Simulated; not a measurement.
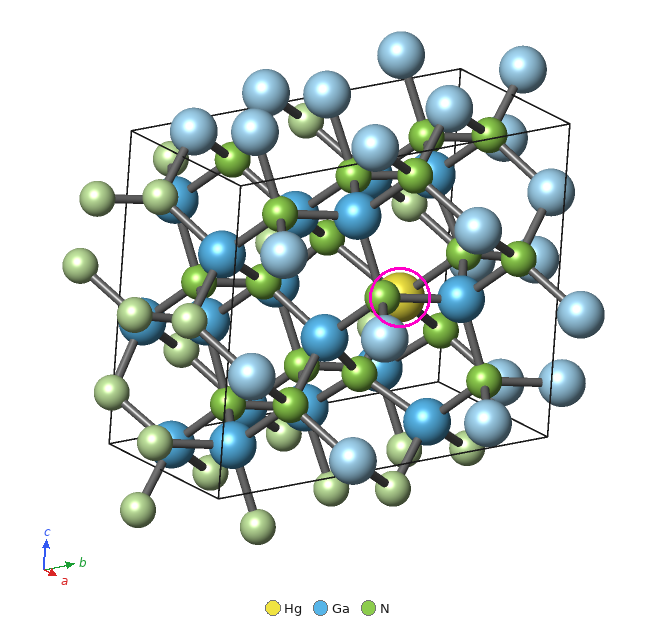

Structure drawing (ball-and-stick), viewed slightly off an axis. Thin lines show the simulation cell, with boundary atoms drawn in all their periodic places. Bonded atoms from the next cells complete the picture, in fainter colours.

Pairs joined by sticks: Ga–N up to 2.44 Å, Hg–N up to 2.64 Å (cut-off distances).

The composition is Ga$_{17}$HgN$_{18}$.

### To which atoms is each Ga bonded?

Each Ga has four N in a tetrahedral arrangement.

### What kind of network do the bonds form?

The bonds build a three-dimensional framework.

### State the coordination numbers.

Taking the drawn bonds, one finds coordination numbers of N 4.

The structure was taken from a structure listed in the Materials Project, repeated into a supercell with a point defect put in. The atoms were relaxed in a fixed cell with DFT PBEsol, scalar-relativistic, plane waves, PAW.

The PBEsol relaxation behind this (36 atoms in its input) took 71 s (wall time) on 8 threads of Arm Neoverse V1, with a peak memory of 1.7 GiB. The host was shared, and the program was a development build.
